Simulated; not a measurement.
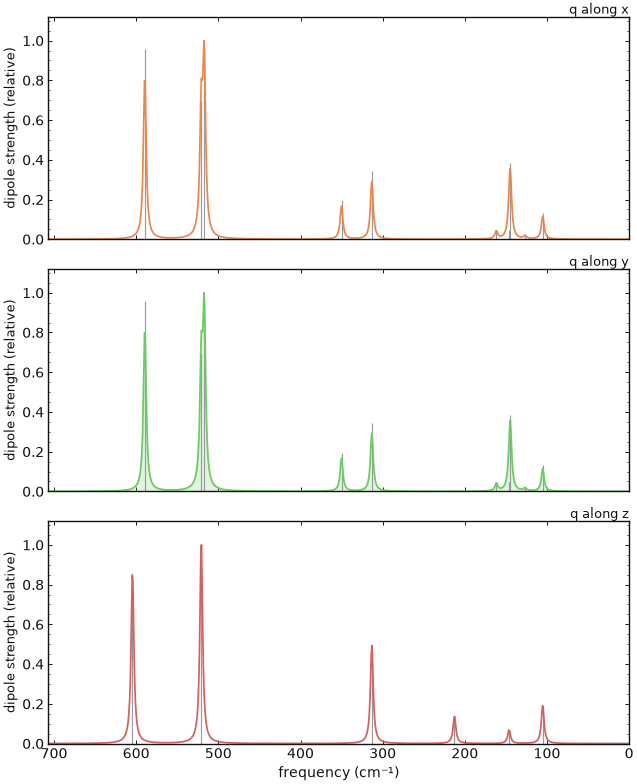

The figure shows the polar optical modes, transverse and longitudinal, for each direction of approach to the zone centre for InF₃, space group R-3c (No. 167). Lines are broadened by Lorentzians of 4 cm⁻¹ full width; each panel is scaled to its strongest line.

Structure:
```cif
data_structure
_symmetry_space_group_name_H-M 'P 1'
_symmetry_Int_Tables_number 1
_cell_length_a 5.6714
_cell_length_b 5.6714
_cell_length_c 5.6714
_cell_angle_alpha 53.255
_cell_angle_beta 53.255
_cell_angle_gamma 53.255
_cell_volume 108.61
loop_
_atom_site_label
_atom_site_type_symbol
_atom_site_fract_x
_atom_site_fract_y
_atom_site_fract_z
_atom_site_occupancy
In1 In 0.00000 0.00000 0.00000 1
In2 In 0.50000 0.50000 0.50000 1
F1 F 0.90410 0.59590 0.25000 1
F2 F 0.25000 0.90410 0.59590 1
F3 F 0.59590 0.25000 0.90410 1
F4 F 0.09590 0.40410 0.75000 1
F5 F 0.75000 0.09590 0.40410 1
F6 F 0.40410 0.75000 0.09590 1
```

Method: optical phonons of an insulator on the approach to the zone centre along x, y and z with the field of polar modes, imaginary frequencies are negative; plane waves with PAW datasets. Level: LDA, no spin polarisation.

- wave cutoff: 420 eV
- k mesh: 6×6×6
- occupations: fixed
- pressure: 0 GPa

**Where do the polar lines stronger than 2 % of the strongest lie for each direction?**

Along x the polar lines lie at 105.2, 144.7, 146.1, 161.6, 313.2, 350.1, 517.2, 520.8, 589.5 cm⁻¹; along y the polar lines lie at 105.2, 144.7, 146.1, 161.6, 313.2, 350.1, 517.2, 520.8, 589.5 cm⁻¹; along z the polar lines lie at 105.2, 146.1, 212.6, 313.2, 520.8, 604.5 cm⁻¹.

Run time: the LDA phonon run behind this needed 5.4 min (wall time) on 2 threads of virtual AMD Turin (Zen 5), with a peak memory of 2.2 GiB. Command: `dft run input.yaml --threads 2 --pin off --max-ram 6144MiB --backend cpu --events-out ev --progress --plain --runs-dir out`. The host was shared, so the time is rough. The program was a development build.
